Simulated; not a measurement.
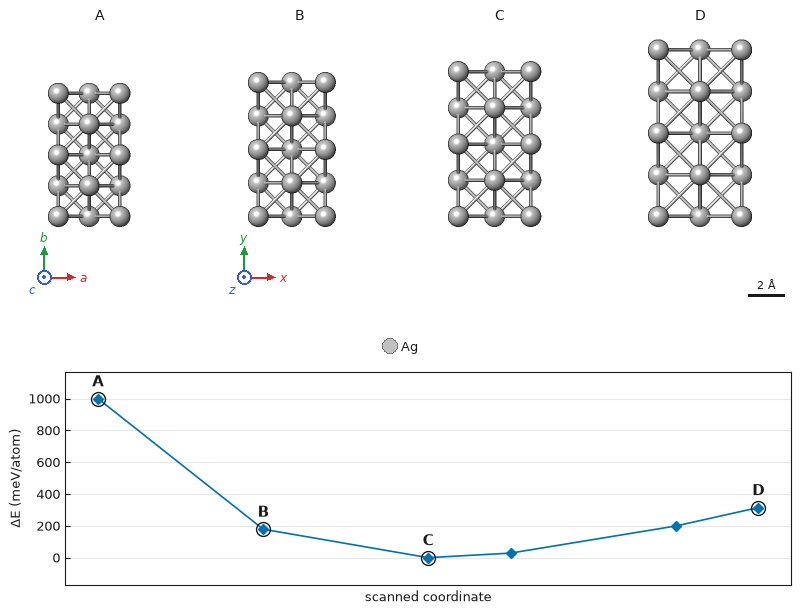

Frames of a one-coordinate scan of crystalline Ag (Fm-3m). x, y and z are the Cartesian axes of the input. Style: ball-and-stick. Shown: the conventional cell (4 times the calculation's cell), repeated 1 × 2 × 2 with one cell outlined, along the c axis. Lengths and directions refer to the drawn axes.

The calculation used DFT r2SCAN, scalar-relativistic, plane waves, PAW. Settings: plane-wave cutoff 500 eV; k-point mesh 26 × 26 × 26; occupations gaussian; smearing width 0.15 eV; no spin polarisation. Energies (free energies at the smearing named) are counted from the relaxed crystal.

**What is being scanned?**

The cell is strained equally along x and y, with the atoms kept at their fractional coordinates. In the frames the strain is −0.15 (A), −0.075 (B), 0.00 (C), 0.15 (D). Of the computed points the lowest is at the strain 0.00, 0 meV/atom. At the ends of the scan the energy is 999 meV/atom (−0.15) and 315 meV/atom (0.15). The distortion takes the space group from Fm-3m to I4/mmm. At the strain −0.15 the cell of the drawing goes a 4.104 → 3.489 Å, b 4.104 → 3.489 Å.

Timing: 6 of the runs behind this (r2SCAN single point) took 14 to 60 s of wall time each (median 38 s), on one thread of Intel Xeon Platinum 8259CL (Skylake/Cascade Lake). Launch command: `dft run input.yaml --threads 1 --pin off --max-ram 2560MiB --backend cpu --events-out ev --progress --plain --runs-dir out`. The hosts were shared, and the program was a development build.
